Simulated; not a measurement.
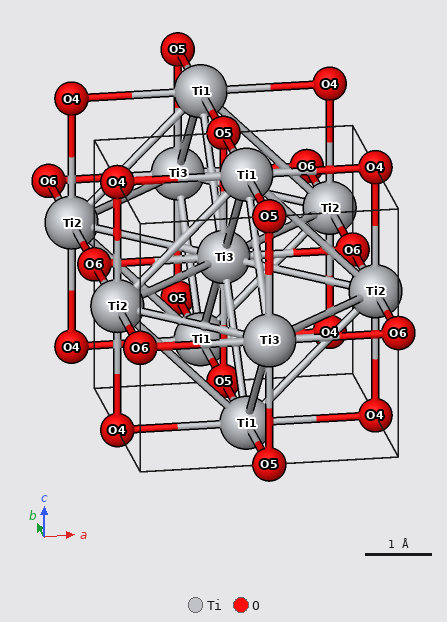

Figure 1. The structure (ball-and-stick view of the cell of the calculation, repeated 1 × 2 × 1, seen at an oblique angle; atoms are numbered from 1 in the order of the input). An atom can appear more than once, as a periodic image.

**What a change does: single-point calculation on TiO**

System: TiO (Pm-3m, 6 atoms in the cell).
Method of run A: DFT r2SCAN, scalar-relativistic, plane waves, PAW, spin-polarised.

The structure derives from a Materials Project entry. Text and figures count atoms from 1; the logs count them from 0 in places.

### The input, run A
```yaml
crystal:
  lattice:
    - [4.0175557244, 0.0, 0.0]
    - [0.0, 4.0175557244, 0.0]
    - [0.0, 0.0, 4.0175557244]
  atoms:
    - { symbol: Ti, position: [0.5, 0.5, 0.0], spin: 0.26 }
    - { symbol: Ti, position: [0.0, 0.5, 0.5], spin: 0.26 }
    - { symbol: Ti, position: [0.5, 0.0, 0.5], spin: 0.26 }
    - { symbol: O, position: [0.0, 0.5, 0.0] }
    - { symbol: O, position: [0.5, 0.0, 0.0] }
    - { symbol: O, position: [0.0, 0.0, 0.5] }
basis:
  ecutwfc: 500
kpoints:
  mp_grid: { grid: [10, 10, 10] }
hamiltonian:
  xc: r2scan
scf:
  occupations: { method: gaussian, width: 0.1 }
output:
  forces: true
  stress: true
  eigenvalues: true
  populations: true
magnetization:
  spin_polarized: true
```

Launched with:
```bash
dft run input.yaml --threads 1 --pin off --max-ram 2560MiB --backend cpu --events-out ev --progress --plain --runs-dir out
```

Hardware: 1 thread of Intel Xeon @ 2.50GHz (Skylake/Cascade Lake), 189 GiB of memory available, shared host.

### Output, shortened to warnings, some set-up lines, iterations and results (run A)
```
Basis set: ecut = 500 eV, 1647 PW (Γ), exchange–correlation on 120×120×120 points (64 copies of the dense FFT grid, shifted against one another)
Symmetry: 48 space group operations
k-points: 56 of 1000
Initial density: superposition of atomic densities (chi_scale 0.1, normalization cell, long waves kept (reshape's long-wave potential 0.02 eV rms))
[...]
SCF iter   1: F=—  HF=-9226.194545 eV  |F-HF|=—  |Δ(HF+E_count)|=         —  Δρ=3.57e-2 (↑3.57e-2 ↓3.39e-2)  dr2=4.21e0  dr2_τ=3.44e-2  dr2_m=1.01e-2  M=0.635 μB ∫|m|=0.686 …
SCF iter   2: F=—  HF=-9227.008706 eV  |F-HF|=—  |Δ(HF+E_count)|=   8.14e-1  Δρ=2.29e-2 (↑2.29e-2 ↓2.21e-2)  dr2=2.29e0  dr2_τ=9.80e-3  dr2_m=8.02e-4  M=0.714 μB ∫|m|=0.742 …
SCF iter   3: F=—  HF=-9227.273660 eV  |F-HF|=—  |Δ(HF+E_count)|=   2.65e-1  Δρ=1.35e-2 (↑1.31e-2 ↓1.35e-2)  dr2=1.03e0  dr2_τ=2.80e-3  dr2_m=7.46e-3  M=0.824 μB ∫|m|=0.834 …
SCF iter   4: F=—  HF=-9226.933639 eV  |F-HF|=—  |Δ(HF+E_count)|=   3.40e-1  Δρ=8.17e-3 (↑7.83e-3 ↓8.17e-3)  dr2=1.94e-1  dr2_τ=2.46e-3  dr2_m=8.59e-4  M=0.959 μB ∫|m|=0.965 …
SCF iter   5: F=—  HF=-9226.942680 eV  |F-HF|=—  |Δ(HF+E_count)|=         —  Δρ=5.87e-3 (↑5.50e-3 ↓5.87e-3)  dr2=4.66e-2  dr2_τ=1.09e-3  dr2_m=6.09e-4  M=1.058 μB ∫|m|=1.070 …
[... 12 lines ...]
SCF iter  18: F=—  HF=-9227.034182 eV  |F-HF|=—  |Δ(HF+E_count)|=   3.62e-7  Δρ=4.69e-6 (↑4.62e-6 ↓4.69e-6)  dr2=2.39e-9  dr2_τ=6.92e-10  dr2_m=1.18e-8  M=1.128 μB ∫|m|=1.142 …
SCF iter  19: F=—  HF=-9227.034183 eV  |F-HF|=—  |Δ(HF+E_count)|=   3.82e-7  Δρ=1.78e-6 (↑1.78e-6 ↓1.76e-6)  dr2=6.02e-10  dr2_τ=9.84e-11  dr2_m=1.60e-9  M=1.130 μB …
SCF iter  20: F=—  HF=-9227.034183 eV  |F-HF|=—  |Δ(HF+E_count)|=   1.13e-7  Δρ=3.29e-6 (↑3.29e-6 ↓3.08e-6)  dr2=2.69e-10  dr2_τ=3.26e-10  dr2_m=5.94e-9  M=1.131 μB …
SCF iter  21: F=-9227.034183 eV  HF=-9227.034183 eV  |F-HF|=1.13e-9  |Δ(HF+E_count)|=   3.86e-8  Δρ=5.77e-7 (↑4.95e-7 ↓5.77e-7)  dr2=9.43e-11  dr2_τ=9.34e-12  dr2_m=1.24e-10  …
SCF 1 converged in 21 iterations: F = -9227.034183 eV  dr2 = 9.43e-11
this state was not tested for a lower state beside it, because the mixer in use, unlike msr1, does not test its closes by its own steps (another_mixer; see scf.mixing.algorithm and scf.lower_state_search)
SCF converged after 21 iterations
Magnetization: 1.1310 μB (27.5655 up, 26.4345 down)
Absolute magnetization: 1.1461 μB (∫|ρ↑−ρ↓|, with the PAW one-centre terms)
Spin contamination: 0.0021 ħ² per cell (⟨S²⟩ above its minimum at these occupations)
Per-site moments (μB) at R_I (Å): [(0.20731073722786109, 0.8286208681575001), (0.20731073722786095, 0.8286208681575001), (0.20731073722786084, 0.8286208681575001), (0.0033210545678349418, 0.8286208681575001), (0.003321054567834716, 0.8286208681575001), (0.0033210545678349595, 0.8286208681575001)]
Free energy (F): -9227.034183 eV
Harris-Foulkes:  -9227.034183 eV  (|F-HF|=1.13e-9)
Internal energy: -9227.015153 eV  (E = F + TS)
E sigma→0 (E₀):  -9227.024668 eV
Entropy (-TS):   -0.019030 eV (-3.172 meV/atom)
Fermi energy:    13.747974 eV
--- Per-component energies (eV) ---
  E_band       = -471.636919
  E_kinetic    = 1359.334263
  E_local      = -3232.638898  (includes V_loc(G=0)·N_el)
  E_nonlocal   = 160.959335
  E_hartree    = 1283.073445
  E_xc         = -504.075982
  E_vxc        = -722.537538  (∫ρ·V_xc dr)
  E_paw        = -3650.250871  (= ΣΔE_a)
  E_vpaw       = -650.728461  (= ΣTr[D̂ρ^β])
  E_aug_tail   = 0.003391  (compensation charges beyond the density's cutoff)
  E_vtau       = 47.824199  (kinetic-family band-sum trace: ∫τ·v_τ [+ j·A + Jᵃ·Aᵃ] dr)
  E_ewald      = -4642.563644
  E_core_change = -0.856194  (= ΣΔE_core)
  E_smearing   = -0.019030  (= −TS)
  E_closure    = -0.000000  (closes the sum)
  Σ components = -9227.034183   (vs F -9227.034183, Δ=0.00e0)
--- Forces (eV/Å), atoms counted from 1 ---
  atom   1  Ti     0.00000000     0.00000000     0.00000000
  atom   2  Ti     0.00000000     0.00000000    -0.00000000
  atom   3  Ti     0.00000000    -0.00000000    -0.00000000
  atom   4  O      0.00000000    -0.00000000    -0.00000000
  atom   5  O      0.00000000    -0.00000000     0.00000000
  atom   6  O      0.00000000    -0.00000000    -0.00000000
  max |Σ_I F_I| component: 7.57e-29 eV/Å
--- Stress (GPa, compression-positive) ---
        7.175701      -0.000000       0.000000
       -0.000000       7.175701       0.000000
        0.000000       0.000000       7.175701
  P = ⅓ Tr σ = 7.1757 GPa (71.757 kbar)
--- Löwdin populations: 6 sites ---
  site symbol       q [e]    m [muB]
     0     Ti     11.2043     0.3660
     1     Ti     11.2043     0.3660
     2     Ti     11.2043     0.3660
     3      O      6.6988    -0.0021
     4      O      6.6988    -0.0021
     5      O      6.6988    -0.0021
[...]
```

The input of run B differs as follows (lines with − go, lines with + come):
```diff
-    - [4.0175557244, 0.0, 0.0]
-    - [0.0, 4.0175557244, 0.0]
-    - [0.0, 0.0, 4.0175557244]
+    - [4.086668, 0.0, 0.0]
+    - [0.0, 4.086668, 0.0]
+    - [0.0, 0.0, 4.086668]
```

What does this change do to the results?

With the same functional and potentials, run B lies 4.1 meV per atom lower. The net moment of the cell goes from 1.13 to 1.37 μB. The pressure goes from 7.18 to −4.34 GPa. The volume per atom goes from 10.81 to 11.38 Å³. The cell is scaled evenly with the atoms at fixed fractional positions, so −ΔP/Δ ln V estimates the bulk modulus midway between the two volumes: about 220 GPa. The number of SCF iterations is the same. The plane waves at Γ go from 1647 to 1743.

### Output, shortened to warnings, some set-up lines, iterations and results (run B)
```
Basis set: ecut = 500 eV, 1743 PW (Γ), exchange–correlation on 120×120×120 points (64 copies of the dense FFT grid, shifted against one another)
Symmetry: 48 space group operations
k-points: 56 of 1000
Initial density: superposition of atomic densities (chi_scale 0.1, normalization cell, long waves kept (reshape's long-wave potential 0.03 eV rms))
[...]
SCF iter   1: F=—  HF=-9226.499924 eV  |F-HF|=—  |Δ(HF+E_count)|=         —  Δρ=3.72e-2 (↑3.72e-2 ↓3.51e-2)  dr2=4.52e0  dr2_τ=2.59e-2  dr2_m=9.17e-3  M=0.659 μB ∫|m|=0.712 …
SCF iter   2: F=—  HF=-9227.130731 eV  |F-HF|=—  |Δ(HF+E_count)|=   6.31e-1  Δρ=2.22e-2 (↑2.22e-2 ↓2.13e-2)  dr2=2.18e0  dr2_τ=1.11e-2  dr2_m=1.07e-3  M=0.753 μB ∫|m|=0.781 …
SCF iter   3: F=—  HF=-9227.294659 eV  |F-HF|=—  |Δ(HF+E_count)|=   1.64e-1  Δρ=1.30e-2 (↑1.27e-2 ↓1.30e-2)  dr2=1.03e0  dr2_τ=2.81e-3  dr2_m=3.56e-3  M=0.864 μB ∫|m|=0.878 …
SCF iter   4: F=—  HF=-9227.013537 eV  |F-HF|=—  |Δ(HF+E_count)|=   2.81e-1  Δρ=7.55e-3 (↑7.26e-3 ↓7.55e-3)  dr2=2.02e-1  dr2_τ=2.09e-3  dr2_m=3.93e-4  M=1.037 μB ∫|m|=1.045 …
SCF iter   5: F=—  HF=-9226.994737 eV  |F-HF|=—  |Δ(HF+E_count)|=         —  Δρ=5.93e-3 (↑5.60e-3 ↓5.93e-3)  dr2=4.78e-2  dr2_τ=1.13e-3  dr2_m=1.85e-3  M=1.217 μB ∫|m|=1.232 …
[... 12 lines ...]
SCF iter  18: F=—  HF=-9227.058968 eV  |F-HF|=—  |Δ(HF+E_count)|=   1.36e-7  Δρ=3.29e-6 (↑3.29e-6 ↓3.21e-6)  dr2=9.62e-9  dr2_τ=3.65e-10  dr2_m=2.47e-9  M=1.371 μB ∫|m|=1.391 …
SCF iter  19: F=—  HF=-9227.058968 eV  |F-HF|=—  |Δ(HF+E_count)|=   3.74e-8  Δρ=8.58e-6 (↑8.58e-6 ↓7.79e-6)  dr2=2.54e-9  dr2_τ=2.26e-9  dr2_m=4.09e-8  M=1.372 μB ∫|m|=1.391 …
SCF iter  20: F=—  HF=-9227.058968 eV  |F-HF|=—  |Δ(HF+E_count)|=   1.82e-7  Δρ=3.52e-6 (↑3.52e-6 ↓3.08e-6)  dr2=4.63e-10  dr2_τ=3.70e-10  dr2_m=6.67e-9  M=1.372 μB …
SCF iter  21: F=-9227.058968 eV  HF=-9227.058968 eV  |F-HF|=2.38e-9  |Δ(HF+E_count)|=   4.47e-8  Δρ=8.43e-7 (↑8.43e-7 ↓6.76e-7)  dr2=1.28e-10  dr2_τ=2.01e-11  dr2_m=2.90e-10  …
SCF 1 converged in 21 iterations: F = -9227.058968 eV  dr2 = 1.28e-10
this state was not tested for a lower state beside it, because the mixer in use, unlike msr1, does not test its closes by its own steps (another_mixer; see scf.mixing.algorithm and scf.lower_state_search)
SCF converged after 21 iterations
Magnetization: 1.3722 μB (27.6861 up, 26.3139 down)
Absolute magnetization: 1.3930 μB (∫|ρ↑−ρ↓|, with the PAW one-centre terms)
Spin contamination: 0.0031 ħ² per cell (⟨S²⟩ above its minimum at these occupations)
Per-site moments (μB) at R_I (Å): [(0.2576576796223517, 0.8428752750000001), (0.2576576796223522, 0.8428752750000001), (0.25765767962235164, 0.8428752750000001), (0.0025830331152914402, 0.8428752750000001), (0.0025830331152917837, 0.8428752750000001), (0.0025830331152917963, 0.8428752750000001)]
Free energy (F): -9227.058968 eV
Harris-Foulkes:  -9227.058968 eV  (|F-HF|=2.38e-9)
Internal energy: -9227.041709 eV  (E = F + TS)
E sigma→0 (E₀):  -9227.050338 eV
Entropy (-TS):   -0.017259 eV (-2.876 meV/atom)
Fermi energy:    12.867588 eV
--- Per-component energies (eV) ---
  E_band       = -515.687738
  E_kinetic    = 1350.832636
  E_local      = -3338.792143  (includes V_loc(G=0)·N_el)
  E_nonlocal   = 160.498801
  E_hartree    = 1316.097082
  E_xc         = -501.934381
  E_vxc        = -719.550767  (∫ρ·V_xc dr)
  E_paw        = -3648.840455  (= ΣΔE_a)
  E_vpaw       = -648.693667  (= ΣTr[D̂ρ^β])
  E_aug_tail   = 0.003204  (compensation charges beyond the density's cutoff)
  E_vtau       = 47.820244  (kinetic-family band-sum trace: ∫τ·v_τ [+ j·A + Jᵃ·Aᵃ] dr)
  E_ewald      = -4564.050259
  E_core_change = -0.856194  (= ΣΔE_core)
  E_smearing   = -0.017259  (= −TS)
  E_closure    = 0.000000  (closes the sum)
  Σ components = -9227.058968   (vs F -9227.058968, Δ=0.00e0)
--- Forces (eV/Å), atoms counted from 1 ---
  atom   1  Ti     0.00000000     0.00000000     0.00000000
  atom   2  Ti     0.00000000     0.00000000    -0.00000000
  atom   3  Ti    -0.00000000    -0.00000000    -0.00000000
  atom   4  O      0.00000000     0.00000000    -0.00000000
  atom   5  O      0.00000000    -0.00000000     0.00000000
  atom   6  O      0.00000000     0.00000000     0.00000000
  max |Σ_I F_I| component: 7.07e-29 eV/Å
--- Stress (GPa, compression-positive) ---
       -4.335596      -0.000000       0.000000
       -0.000000      -4.335596       0.000000
        0.000000       0.000000      -4.335596
  P = ⅓ Tr σ = -4.3356 GPa (-43.356 kbar)
--- Löwdin populations: 6 sites ---
  site symbol       q [e]    m [muB]
     0     Ti     11.1789     0.4456
     1     Ti     11.1789     0.4456
     2     Ti     11.1789     0.4456
     3      O      6.7187    -0.0041
     4      O      6.7187    -0.0041
     5      O      6.7187    -0.0041
[...]
```

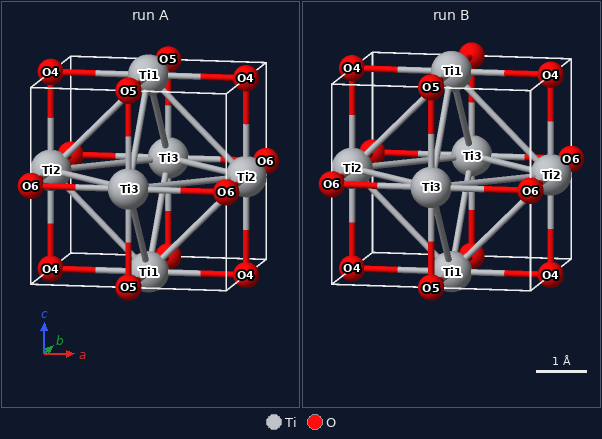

Figure 2. The two input geometries at one scale (ball-and-stick view of the cell of the calculation, seen slightly off an axis). No atom moves by more than 0.005 Å relative to the cell. The volume changes by +5.3 %, with a = b = c 4.018 → 4.087 Å (+1.7 %). Among the contacts that change: Ti1–Ti2 2.841 → 2.890 Å, Ti1–O4 2.009 → 2.043 Å.

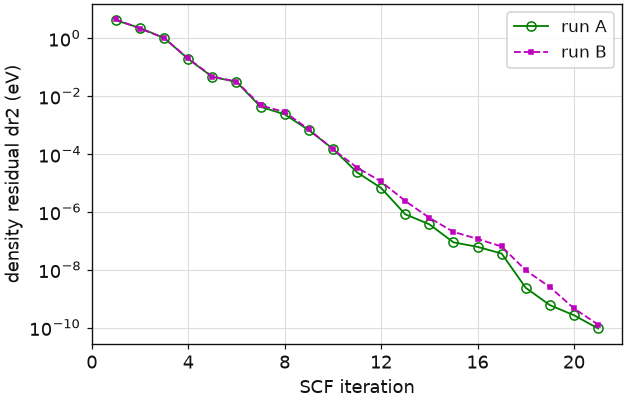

Figure 3. Convergence of the two runs: density residual dr2 against the SCF iteration. Run A takes 21 iterations in all, and run B takes 21.

### The two runs side by side

| quantity | run A | run B |
| --- | --- | --- |
| outcome | converged | converged |
| free energy per atom (eV) | −1537.8390 | −1537.8432 |
| energy per atom, smearing taken to zero (eV) | −1537.8374 | −1537.8417 |
| gap on the mesh (eV) | 0.00 | 0.00 |
| net moment of the cell (μB) | 1.13 | 1.37 |
| absolute moment of the cell (μB) | 1.15 | 1.39 |
| pressure (GPa) | 7.18 | −4.34 |
| volume per atom (Å³) | 10.81 | 11.38 |
| largest force (eV/Å) | 0.000 | 0.000 |
| SCF iterations | 21 | 21 |
| irreducible k-points | 56 | 56 |
| plane waves at Γ | 1647 | 1743 |
| wall time (shared host) | 2.2 min | 2.4 min |

For both runs: The electronic state found may not be the lowest one. Warnings: no lower state was ruled out. For run A: The cell is under a pressure of 7.2 GPa at this level, so it is not at its volume of zero pressure.
